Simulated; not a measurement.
# TaSi₂: one change and its effect

System: TaSi₂ (9 atoms in the cell).
Method of run 1: DFT r2SCAN, scalar-relativistic, plane waves, PAW, no spin polarisation.

The structure derives from an entry of the Crystallography Open Database. Text and figures count atoms from 1; the logs count them from 0 in places.

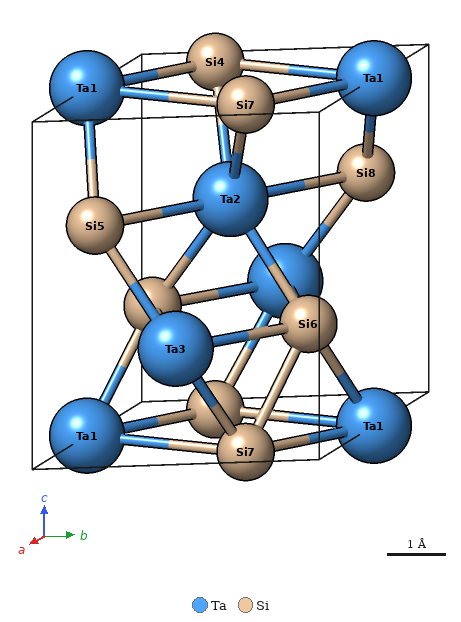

Fig. 1: The structure as given in the input (ball-and-stick view of the cell of the calculation, seen slightly off an axis; atoms are numbered from 1 in the order of the input). An atom can appear more than once, as a periodic image.

### Input file, run 1
```yaml
crystal:
  lattice:
    - [5.0189659174, 0.0, 0.0]
    - [-2.5094829587, 4.3465519852, 0.0]
    - [0.0, 0.0, 6.2270176254]
  atoms:
    - { symbol: Ta, position: [0.5, 0.0, 0.0] }
    - { symbol: Ta, position: [0.5, 0.5, 0.6666666667] }
    - { symbol: Ta, position: [0.0, 0.5, 0.3333333333] }
    - { symbol: Si, position: [0.1582725695, 0.3165451391, 0.0] }
    - { symbol: Si, position: [0.8417274305, 0.1582725695, 0.6666666667] }
    - { symbol: Si, position: [0.6834548609, 0.8417274305, 0.3333333333] }
    - { symbol: Si, position: [0.8417274305, 0.6834548609, 0.0] }
    - { symbol: Si, position: [0.1582725695, 0.8417274305, 0.6666666667] }
    - { symbol: Si, position: [0.3165451391, 0.1582725695, 0.3333333333] }
basis:
  ecutwfc: 500
kpoints:
  mp_grid: { grid: [12, 12, 6] }
hamiltonian:
  xc: r2scan
scf:
  occupations: { method: gaussian, width: 0.15 }
output:
  forces: true
  stress: true
  eigenvalues: true
```

Launched with:
```bash
dft run input.yaml --threads 2 --pin off --max-ram 5120MiB --backend cpu --events-out ev --progress --plain --runs-dir out
```

Hardware: 2 threads of Intel Xeon @ 2.50GHz (Skylake/Cascade Lake), 32 GiB of memory available, shared host.

### Output, shortened to warnings, some set-up lines, iterations and results (run 1)
```
Basis set: ecut = 500 eV, 3437 PW (Γ), exchange–correlation on 160×160×192 points (64 copies of the dense FFT grid, shifted against one another)
Symmetry: 12 space group operations
k-points: 76 of 864 (time reversal used)
Initial density: superposition of atomic densities (neutral atoms: chi_scale 0, normalization atom), corrected by the library's trained network
[...]
SCF iter   1: F=—  HF=-33670.357384 eV  |F-HF|=—  |Δ(HF+E_count)|=         —  Δρ=7.62e-3  dr2=1.07e-1  dr2_τ=1.04e-1  ethr=1.77e-3  ⟨swp⟩=6.8  Hψ=14449  notcnv=0
SCF iter   2: F=—  HF=-33670.498552 eV  |F-HF|=—  |Δ(HF+E_count)|=   1.41e-1  Δρ=4.16e-3  dr2=1.82e-2  dr2_τ=1.38e-3  ethr=1.70e-4  ⟨swp⟩=2.0  Hψ=5250  notcnv=0  defer=1
SCF iter   3: F=—  HF=-33670.505261 eV  |F-HF|=—  |Δ(HF+E_count)|=   6.71e-3  Δρ=1.65e-3  dr2=3.04e-3  dr2_τ=2.96e-4  ethr=2.90e-5  ⟨swp⟩=2.1  Hψ=4216  notcnv=0  defer=1
SCF iter   4: F=—  HF=-33670.506010 eV  |F-HF|=—  |Δ(HF+E_count)|=   7.49e-4  Δρ=1.96e-4  dr2=5.05e-5  dr2_τ=2.90e-6  ethr=4.83e-6  ⟨swp⟩=2.0  Hψ=4357  notcnv=0  defer=1
SCF iter   5: F=—  HF=-33670.506192 eV  |F-HF|=—  |Δ(HF+E_count)|=   1.82e-4  Δρ=4.32e-5  dr2=3.05e-6  dr2_τ=1.28e-7  ethr=8.01e-8  ⟨swp⟩=2.0  Hψ=4366  notcnv=0  defer=1
SCF iter   6: F=—  HF=-33670.506195 eV  |F-HF|=—  |Δ(HF+E_count)|=   2.76e-6  Δρ=1.22e-5  dr2=3.28e-7  dr2_τ=4.19e-8  ethr=4.84e-9  ⟨swp⟩=2.0  Hψ=4363  notcnv=0  defer=2
SCF iter   7: F=-33670.506195 eV  HF=-33670.506195 eV  |F-HF|=2.02e-9  |Δ(HF+E_count)|=   4.55e-8  Δρ=2.96e-6  dr2=1.39e-8  dr2_τ=1.03e-9  ethr=1.59e-10  ⟨swp⟩=11.7  Hψ=14239 …
SCF 1 converged in 7 iterations: F = -33670.506195 eV  dr2 = 1.39e-8
SCF converged after 7 iterations
Free energy (F): -33670.506195 eV
Harris-Foulkes:  -33670.506195 eV  (|F-HF|=2.02e-9)
Internal energy: -33670.471299 eV  (E = F + TS)
E sigma→0 (E₀):  -33670.488747 eV
Entropy (-TS):   -0.034896 eV (-3.877 meV/atom)
Fermi energy:    14.389741 eV
--- Per-component energies (eV) ---
  E_band       = -345.974978
  E_kinetic    = 1357.907843
  E_local      = -2433.443096  (includes V_loc(G=0)·N_el)
  E_nonlocal   = 190.299884
  E_hartree    = 924.470772
  E_xc         = -930.562193
  E_vxc        = -978.101069  (∫ρ·V_xc dr)
  E_paw        = -28386.276784  (= ΣΔE_a)
  E_vpaw       = -377.952096  (= ΣTr[D̂ρ^β])
  E_aug_tail   = 0.000260  (compensation charges beyond the density's cutoff)
  E_vtau       = 46.376302  (kinetic-family band-sum trace: ∫τ·v_τ [+ j·A + Jᵃ·Aᵃ] dr)
  E_ewald      = -4390.140546
  E_core_change = -2.727439  (= ΣΔE_core)
  E_smearing   = -0.034896  (= −TS)
  E_closure    = -0.000000  (closes the sum)
  Σ components = -33670.506195   (vs F -33670.506195, Δ=0.00e0)
--- Forces (eV/Å), atoms counted from 1 ---
  atom   1  Ta    -0.00000000     0.00000000    -0.00000000
  atom   2  Ta     0.00000000    -0.00000000    -0.00000000
  atom   3  Ta     0.00000000     0.00000000    -0.00000000
  atom   4  Si     0.00000000    -0.20304512    -0.00000000
  atom   5  Si     0.17584223    -0.10152256    -0.00000000
  atom   6  Si     0.17584223     0.10152256     0.00000000
  atom   7  Si    -0.00000000     0.20304512    -0.00000000
  atom   8  Si    -0.17584223     0.10152256     0.00000000
  atom   9  Si    -0.17584223    -0.10152256    -0.00000000
  max |Σ_I F_I| component: 1.39e-16 eV/Å
--- Stress (GPa, compression-positive) ---
      -14.072486       0.000000      -0.000000
        0.000000     -14.072486       0.000000
       -0.000000       0.000000      17.672433
  P = ⅓ Tr σ = -3.4908 GPa (-34.908 kbar)
```

Run 2 used a changed input.

### The two runs side by side

```tsv
quantity	run 1	run 2
outcome	converged	converged
free energy per atom (eV)	−3741.1674	−3741.1900
energy per atom, smearing taken to zero (eV)	−3741.1654	−3741.1881
gap on the mesh (eV)	0.00	0.00
pressure (GPa)	−3.49	−14.00
volume per atom (Å³)	15.09	15.89
largest force (eV/Å)	0.203	0.077
SCF iterations	7	7
irreducible k-points	76	76
plane waves at Γ	3437	3569
wall time (shared host)	32 s	35 s
```

What was changed in the input?

The change (lines with − go, lines with + come):
```diff
-    - [0.0, 0.0, 6.2270176254]
+    - [0.0, 0.0, 6.5547553952]
```

With the same functional and potentials, run 2 lies 22.6 meV per atom lower. The pressure goes from −3.49 to −14.00 GPa. The largest force goes from 0.203 to 0.077 eV/Å. The volume per atom goes from 15.09 to 15.89 Å³. The number of SCF iterations is the same. The plane waves at Γ go from 3437 to 3569.

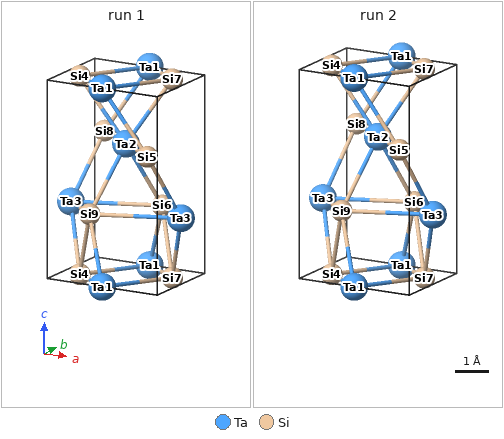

Fig. 2: The two input geometries at one scale (ball-and-stick view of the cell of the calculation, seen slightly off an axis). The atoms keep their places relative to the cell (all moves are under 0.005 Å). The drawn cell changes as follows: a = b stay at 5.019 Å, c 6.227 → 6.555 Å (+5.3 %); the volume changes by +5.3 %. Among the contacts that change: Si4–Si5 2.490 → 2.582 Å, Ta1–Si5 2.553 → 2.643 Å.

### Output, shortened to warnings, some set-up lines, iterations and results (run 2)
```
Basis set: ecut = 500 eV, 3569 PW (Γ), exchange–correlation on 160×160×192 points (64 copies of the dense FFT grid, shifted against one another)
Symmetry: 12 space group operations
k-points: 76 of 864 (time reversal used)
Initial density: superposition of atomic densities (neutral atoms: chi_scale 0, normalization atom), corrected by the library's trained network
[...]
SCF iter   1: F=—  HF=-33670.573174 eV  |F-HF|=—  |Δ(HF+E_count)|=         —  Δρ=7.40e-3  dr2=1.09e-1  dr2_τ=7.92e-2  ethr=1.77e-3  ⟨swp⟩=6.7  Hψ=14336  notcnv=0
SCF iter   2: F=—  HF=-33670.700765 eV  |F-HF|=—  |Δ(HF+E_count)|=   1.28e-1  Δρ=4.05e-3  dr2=1.70e-2  dr2_τ=1.36e-3  ethr=1.73e-4  ⟨swp⟩=2.0  Hψ=5254  notcnv=0  defer=2
SCF iter   3: F=—  HF=-33670.708526 eV  |F-HF|=—  |Δ(HF+E_count)|=   7.76e-3  Δρ=1.65e-3  dr2=2.93e-3  dr2_τ=3.04e-4  ethr=2.69e-5  ⟨swp⟩=2.1  Hψ=4283  notcnv=0  defer=2
SCF iter   4: F=—  HF=-33670.709542 eV  |F-HF|=—  |Δ(HF+E_count)|=   1.02e-3  Δρ=1.92e-4  dr2=5.40e-5  dr2_τ=3.05e-6  ethr=4.66e-6  ⟨swp⟩=2.0  Hψ=4358  notcnv=0  defer=2
SCF iter   5: F=—  HF=-33670.709726 eV  |F-HF|=—  |Δ(HF+E_count)|=   1.84e-4  Δρ=4.14e-5  dr2=3.18e-6  dr2_τ=1.80e-7  ethr=8.58e-8  ⟨swp⟩=2.0  Hψ=4373  notcnv=0  defer=2
SCF iter   6: F=—  HF=-33670.709729 eV  |F-HF|=—  |Δ(HF+E_count)|=   3.00e-6  Δρ=1.28e-5  dr2=4.15e-7  dr2_τ=4.95e-8  ethr=5.05e-9  ⟨swp⟩=2.0  Hψ=4368  notcnv=0  defer=2
SCF iter   7: F=-33670.709729 eV  HF=-33670.709729 eV  |F-HF|=2.84e-9  |Δ(HF+E_count)|=   4.57e-8  Δρ=3.04e-6  dr2=1.62e-8  dr2_τ=9.90e-10  ethr=1.59e-10  ⟨swp⟩=11.6  …
SCF 1 converged in 7 iterations: F = -33670.709729 eV  dr2 = 1.62e-8
SCF converged after 7 iterations
Free energy (F): -33670.709729 eV
Harris-Foulkes:  -33670.709729 eV  (|F-HF|=2.84e-9)
Internal energy: -33670.675967 eV  (E = F + TS)
E sigma→0 (E₀):  -33670.692848 eV
Entropy (-TS):   -0.033762 eV (-3.751 meV/atom)
Fermi energy:    13.622959 eV
--- Per-component energies (eV) ---
  E_band       = -395.929252
  E_kinetic    = 1343.234874
  E_local      = -2504.629012  (includes V_loc(G=0)·N_el)
  E_nonlocal   = 185.907065
  E_hartree    = 939.593458
  E_xc         = -924.747758
  E_vxc        = -969.844057  (∫ρ·V_xc dr)
  E_paw        = -28384.327182  (= ΣΔE_a)
  E_vpaw       = -375.711793  (= ΣTr[D̂ρ^β])
  E_aug_tail   = 0.000274  (compensation charges beyond the density's cutoff)
  E_vtau       = 45.931608  (kinetic-family band-sum trace: ∫τ·v_τ [+ j·A + Jᵃ·Aᵃ] dr)
  E_ewald      = -4322.980246
  E_core_change = -2.727439  (= ΣΔE_core)
  E_smearing   = -0.033762  (= −TS)
  E_closure    = -0.000000  (closes the sum)
  Σ components = -33670.709729   (vs F -33670.709729, Δ=0.00e0)
--- Forces (eV/Å), atoms counted from 1 ---
  atom   1  Ta    -0.00000000     0.00000000    -0.00000000
  atom   2  Ta     0.00000000    -0.00000000    -0.00000000
  atom   3  Ta     0.00000000     0.00000000    -0.00000000
  atom   4  Si     0.00000000    -0.07701117     0.00000000
  atom   5  Si     0.06669363    -0.03850558     0.00000000
  atom   6  Si     0.06669363     0.03850558     0.00000000
  atom   7  Si    -0.00000000     0.07701117     0.00000000
  atom   8  Si    -0.06669363     0.03850558     0.00000000
  atom   9  Si    -0.06669363    -0.03850558     0.00000000
  max |Σ_I F_I| component: 1.62e-16 eV/Å
--- Stress (GPa, compression-positive) ---
      -17.379481      -0.000000       0.000000
       -0.000000     -17.379481      -0.000000
        0.000000      -0.000000      -7.252192
  P = ⅓ Tr σ = -14.0037 GPa (-140.037 kbar)
```

For both runs: Spin–orbit coupling is left out, which matters for Ta.
